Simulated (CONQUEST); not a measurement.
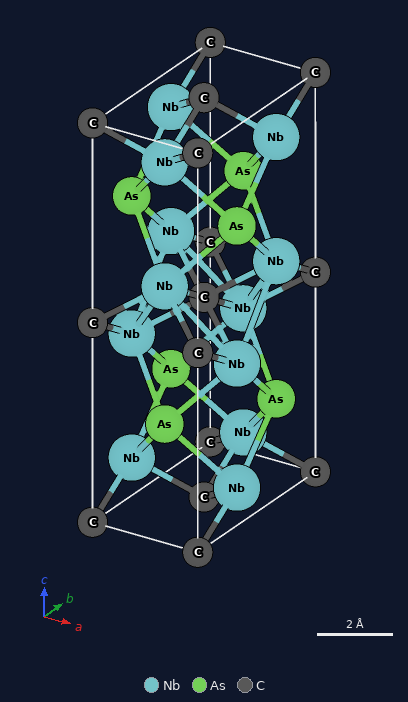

The structure (ball-and-stick view of the cell of the calculation, seen at an oblique angle). Near neighbours in the crystal (not all of them lie inside the picture): Nb has 3 As at 2.68 Å, 3 C at 2.24 Å and 3 Nb at 2.98 Å; As has 6 Nb at 2.68 Å; C has 6 Nb at 2.24 Å.

Density-of-states run, with input and output: Nb$_{2}$AsC

Nb$_{2}$AsC (P6₃/mmc, 16 atoms in the cell), computed with Kohn-Sham DFT of a periodic cell, OLYP, PseudoDojo NC PBE, no spin polarisation (CONQUEST 1.3).

The structure derives from a Materials Project entry.

## Input file
```
IO.Title Nb2AsC
IO.Coordinates coords.dat
IO.FractionalAtomicCoords T
IO.Iprint 2
IO.Iprint_init 1
General.NumberOfSpecies 3
General.PseudopotentialType hamann
General.FunctionalType -110131
General.DifferentFunctional T
AtomMove.TypeOfRun static
AtomMove.FullStress T
Grid.GridCutoff 100
DM.SolutionMethod diagon
Diag.MPMesh T
Diag.GammaCentred T
Diag.MPMeshX 5
Diag.MPMeshY 3
Diag.MPMeshZ 2
Diag.kT 0.00099223
minE.SCTolerance 1e-6
SC.MaxIters 100
IO.AtomChargeOutput T
IO.writeDOS T
IO.write_proj_DOS T
%block ChemicalSpeciesLabel
1 92.910 Nb
2 74.920 As
3 12.010 C
%endblock
```

Machine: 1 thread of Intel Xeon @ 2.50GHz (Skylake/Cascade Lake), 16 GiB of memory available, shared host.

Command:
```bash
Conquest, then PostProcessCQ with the Process lines added to Conquest_input
```

## Log
```
Simulation cell dimensions:     6.3443 a0 x    10.9886 a0 x    22.5481 a0

      Atomic coordinates (a0)
         Atom         X         Y         Z  Species
            1    0.0000    7.3257   20.4136        1
            2    3.1721    1.8314   20.4136        1
            3    0.0000    3.6629    9.1395        1
            4    3.1721    9.1572    9.1395        1
            5    0.0000    3.6629    2.1345        1
            6    3.1721    9.1572    2.1345        1
            7    0.0000    7.3257   13.4086        1
            8    3.1721    1.8314   13.4086        1
            9    0.0000    7.3257    5.6370        2
           10    3.1721    1.8314    5.6370        2
           11    0.0000    3.6629   16.9111        2
           12    3.1721    9.1572   16.9111        2
           13    0.0000    0.0000    0.0000        3
           14    3.1721    5.4943    0.0000        3
           15    0.0000    0.0000   11.2741        3
           16    3.1721    5.4943   11.2741        3

         Monkhorst-Pack mesh:   5 x   3 x   2 gamma-centred
        This calculation includes non-local pseudopotentials,
         with a maximum core radius of      8.30698119

    Job title: Nb2AsC
    Job to be run: static calculation

    Ground state search:
      Support functions represented with PAO basis
      1:1 PAO to SF mapping
      Non-spin-polarised electrons
      Solving for the K matrix using diagonalisation
      Using Fermi-Dirac smearing

    Integration grid size:     32 x   60 x  108

    Integration grid spacing:  0.198 a0 x 0.183 a0 x 0.209 a0

    Number of species:  3
    --------------------------------------------------------
    |   #  mass (au)  Charge (e)  SF Rad (a0)  NSF  Label  |
    --------------------------------------------------------
    |   1     92.910      13.000        8.560   19  Nb     |
    |   2     74.920      15.000        7.307   18  As     |
    |   3     12.010       4.000        6.472   13  C      |
    --------------------------------------------------------
          SCF tolerance:                 0.00000100
          SCF iterations:               100

    LibXC version:  6. 2. 2
    Using the GGA functional Handy & Cohen OPTX 01
    Using the GGA functional Lee, Yang & Parr

           radial cut-off to be used is taken to be max PAO cut-off radius for this species:    8.306981

           greatest ang. mom. for making density from PAOs:  2

           radial cut-off to be used is taken to be max PAO cut-off radius for this species:    6.962356

           greatest ang. mom. for making density from PAOs:  2

           radial cut-off to be used is taken to be max PAO cut-off radius for this species:    6.247137

           greatest ang. mom. for making density from PAOs:  2
    Minimum blocs/proc is     3240. Maximum blocs/proc is     3240
    set_atom_dens: In set_atomic_density, electrons :     180.000000000000
 matrix_size & matrix_size_padH =          276         276

    Screened ion int: energy:    -706.720886438644 Ha

    new_SC_potl: Starting.  Tolerance:  0.10000E-05

    PulayMixSC: Starting Pulay mixing, A_up =  0.500 A_dn =  0.500
    PulayMixSC: Spin non-polarised calculation.
          Harris-Foulkes Energy            :      -950.198948648932856 Ha
          GroundState Energy (E-(1/2)TS)   :      -950.199148791186758 Ha
          Free Energy (E-TS)               :      -950.199348933440660 Ha
          DFT Total Energy                 :      -948.004937108602348 Ha
          Total number of electrons        :       180.000000000004263
    PulayMixSC: Pulay iteration     1 residual:              0.31516E-02
          Harris-Foulkes Energy            :      -949.948206761666938 Ha
          GroundState Energy (E-(1/2)TS)   :      -949.948460623581013 Ha
          Free Energy (E-TS)               :      -949.948714485495088 Ha
          DFT Total Energy                 :      -948.437933233917420 Ha
          Total number of electrons        :       180.000051929381669
    PulayMixSC: Pulay iteration     2 residual:              0.26274E-02
          Harris-Foulkes Energy            :      -949.563921378722966 Ha
          GroundState Energy (E-(1/2)TS)   :      -949.564049648527316 Ha
          Free Energy (E-TS)               :      -949.564177918331666 Ha
          DFT Total Energy                 :      -949.499107592625819 Ha
          Total number of electrons        :       180.000065947290040
    PulayMixSC: Pulay iteration     3 residual:              0.43067E-03
          Harris-Foulkes Energy            :      -949.572067717793743 Ha
          GroundState Energy (E-(1/2)TS)   :      -949.572362970311474 Ha
          Free Energy (E-TS)               :      -949.572658222829091 Ha
          DFT Total Energy                 :      -949.456212922413670 Ha
          Total number of electrons        :       180.000082784590347
    PulayMixSC: Pulay iteration     4 residual:              0.48118E-03
          Harris-Foulkes Energy            :      -949.549244047255911 Ha
          GroundState Energy (E-(1/2)TS)   :      -949.549393936788420 Ha
          Free Energy (E-TS)               :      -949.549543826320928 Ha
          DFT Total Energy                 :      -949.547160343428686 Ha
          Total number of electrons        :       180.000103907946738
    PulayMixSC: Pulay iteration     5 residual:              0.92829E-04
          Harris-Foulkes Energy            :      -949.548481225773799 Ha
          GroundState Energy (E-(1/2)TS)   :      -949.548624432411430 Ha
          Free Energy (E-TS)               :      -949.548767639048947 Ha
          DFT Total Energy                 :      -949.548133858271399 Ha
          Total number of electrons        :       180.000099322955720
    PulayMixSC: Pulay iteration     6 residual:              0.31322E-04
          Harris-Foulkes Energy            :      -949.548396337174381 Ha
          GroundState Energy (E-(1/2)TS)   :      -949.548542882178140 Ha
          Free Energy (E-TS)               :      -949.548689427181898 Ha
          DFT Total Energy                 :      -949.548392944497891 Ha
          Total number of electrons        :       180.000099644639306
    PulayMixSC: Pulay iteration     7 residual:              0.34529E-05
          Harris-Foulkes Energy            :      -949.548394902893961 Ha
          GroundState Energy (E-(1/2)TS)   :      -949.548541757418661 Ha
          Free Energy (E-TS)               :      -949.548688611943248 Ha
          DFT Total Energy                 :      -949.548394816352129 Ha
          Total number of electrons        :       180.000100910980166
    PulayMixSC: Pulay iteration     8 residual:              0.10042E-05
          Harris-Foulkes Energy            :      -949.548394895770912 Ha
          GroundState Energy (E-(1/2)TS)   :      -949.548541715610554 Ha
          Free Energy (E-TS)               :      -949.548688535450310 Ha
          DFT Total Energy                 :      -949.548394716267808 Ha
          Total number of electrons        :       180.000101376540584
    PulayMixSC: Pulay iteration     9 residual:              0.65696E-06
    PulayMixSC: Reached SCF tolerance of  0.65696E-06 after      9 iterations
      | Number of electrons      =       180.000101
      |* band energy as 2Tr[K.H] =      -192.771744907055393 Ha
      |  screened ion-ion energy =      -706.720886438644243 Ha
      |  Ha correction           =         5.858467405397535 Ha
      |  XC correction           =       -55.914195116880919 Ha
      | GS Energy as E-(1/2)TS   =      -949.548541715610554 Ha
      | Free Energy as E-TS      =      -949.548688535450310 Ha
      |* Harris-Foulkes energy   =      -949.548394895770912 Ha
      |* DFT total energy        =      -949.548394716267808 Ha
      |  estimated accuracy      =        -0.000000179503104 Ha
    get_E_and_F: Change in energy during last step of electronic optimisation:  0.71230E-08

    BIBLIOGRAPHY: Please consider citing the following references in the conquest.bib file

    CONQUEST:         Bowler2002pt, Miyazaki2004, Nakata2020
    Basis:            Bowler2019
    DM:               Bowler:2006xr
    Pseudopotentials: Hamann2013, Bowler2019
    XC references from LibXC:
      C. Lee, W. Yang, and R. G. Parr.,  Phys. Rev. B 37, 785 (1988)

    Warnings written to file Conquest_warnings; please check
```

## File PostProcessCQ.log
```
CONQUEST charge density conversion and STM image simulation

D. R. Bowler (UCL) and A. Nakata (NIMS)

  Creating projected density of states (pDOS); also generating DOS

  Calculating density of states (DOS)
    Reading k-points from eigenvalues file, not setting from input file
    Fermi level:     -0.19102 Ha   (=    -5.198 eV)
  Reading bands between   -0.100E+13Ha and    0.100E+13Ha
  Bands     1 to   276 were written out by CONQUEST
  DOS lower limit set by user:     -0.99100 Ha
  DOS upper limit set by user:      0.30900 Ha
  Sigma set by user:     0.003000 Ha
  Dividing DOS into   501 bins of width     0.002648 Ha
 iDOS_low is    51.999999984400461
  DOS between      -1.003 Ha and Ef integrates to       76.000 electrons
  DOS between      -1.003 Ha and       0.321 Ha integrates to      189.693 electrons

  Calculating projected density of states (DOS)
    Resolving in l
    Producing pDOS for all atoms in cell
  Opening block file: hilbert_make_blk.dat
  Original run on        1 processors
  Results of integrating pDOS between      -1.003 and       0.321 Ha (electrons per atom).
       Atom       Total        l=0        l=1        l=2
          1       4.361      0.085      0.703      3.573
          2       4.361      0.085      0.703      3.573
          3       4.361      0.085      0.703      3.573
          4       4.361      0.085      0.703      3.573
          5       4.361      0.085      0.703      3.573
          6       4.361      0.085      0.703      3.573
          7       4.361      0.085      0.703      3.573
          8       4.361      0.085      0.703      3.573
          9       5.258      1.699      3.287      0.272
         10       5.258      1.699      3.287      0.272
         11       5.258      1.699      3.287      0.272
         12       5.258      1.699      3.287      0.272
         13       5.020      1.753      3.151      0.116
         14       5.020      1.753      3.151      0.116
         15       5.020      1.753      3.151      0.116
         16       5.020      1.753      3.151      0.116
  Integrated pDOS:      76.000 electrons
```

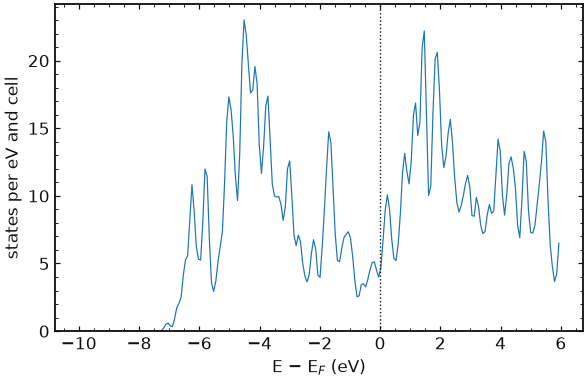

Density of states from the levels on the mesh of the run, whose fine structure reflects that mesh, with energies from the Fermi level of the run. At the top of the window the curve may fall because the computed bands end.

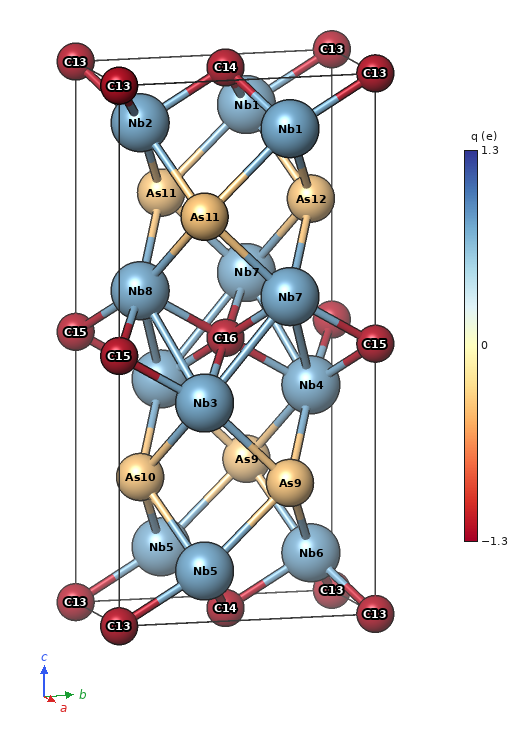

Mulliken charges, as the colour of each atom (ball-and-stick view of the cell of the calculation, seen slightly off an axis; atoms are numbered from 1 in the order of the input). By element: Nb +0.79, As −0.39 and C −1.19 e.

## Summary

| quantity | value |
| --- | --- |
| outcome | converged |
| space group (tolerance 0.01 Å) | P6₃/mmc (194) |
| electrons treated | 180 |
| free energy | −25838.5361 eV |
| Fermi energy of the self-consistent step | −5.198 eV |
| gap on the k-point mesh | none (metallic) |
| wall time | 4.7 min |
| peak memory | 2.4 GiB |

## Notes

Further notes kept with the run: read_and_write: Functional in input file differs to pseudopotential but proceeding: -110131 101. Points of doubt noted for this run: potential of other functional.
